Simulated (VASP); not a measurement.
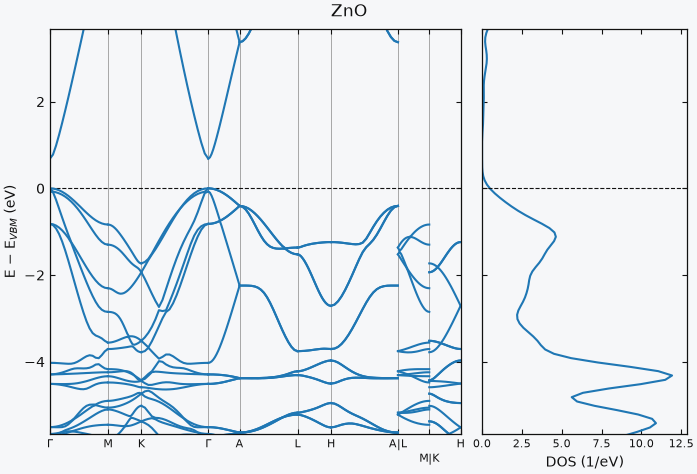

Band structure and density of states. Energies are counted from the top of the valence band. The DOS curve is built from the levels of the k mesh with Gaussians 0.55 eV wide, which also blur the band edges; ripples of that width can come from the mesh.

### Which Bravais lattice do the labels of the path belong to?

A hexagonal (primitive) lattice: the path Γ–M–K–Γ–A–L–H–A|L–M|K–H runs through the special points of its Brillouin zone.

The material is wurtzite ZnO, space group P6_3mc (No. 186), 4 atoms in the cell; a = 3.249 Å, c = 5.206 Å (hexagonal axes).

Method: PBEsol, VASP PAW PBE potentials, release 64 (Zn, O), no spin polarisation, no spin-orbit coupling, 9×9×5 k mesh, 520 eV cutoff, Fermi-Dirac smearing of 0.05 eV (VASP).

### Read off the fundamental gap and say whether it is direct.

A semiconductor. The gap along this path is 0.69 eV and direct: both edges lie at Γ.

### How many bands meet at the valence-band top?

Two bands meet at the valence-band top at Γ: it is doubly degenerate (spin aside). The next level lies only 0.07 eV lower.

The PAW data sets were made with another functional. LDA, GGA and most meta-GGA functionals understate gaps.

The PBEsol band structure behind this (4 atoms in its input) took 51 s on one MPI rank of Intel Xeon 6975P-C (Granite Rapids). Launch command: `mpirun -np 1 vasp_std > vasp.out`. The host was shared with other jobs.
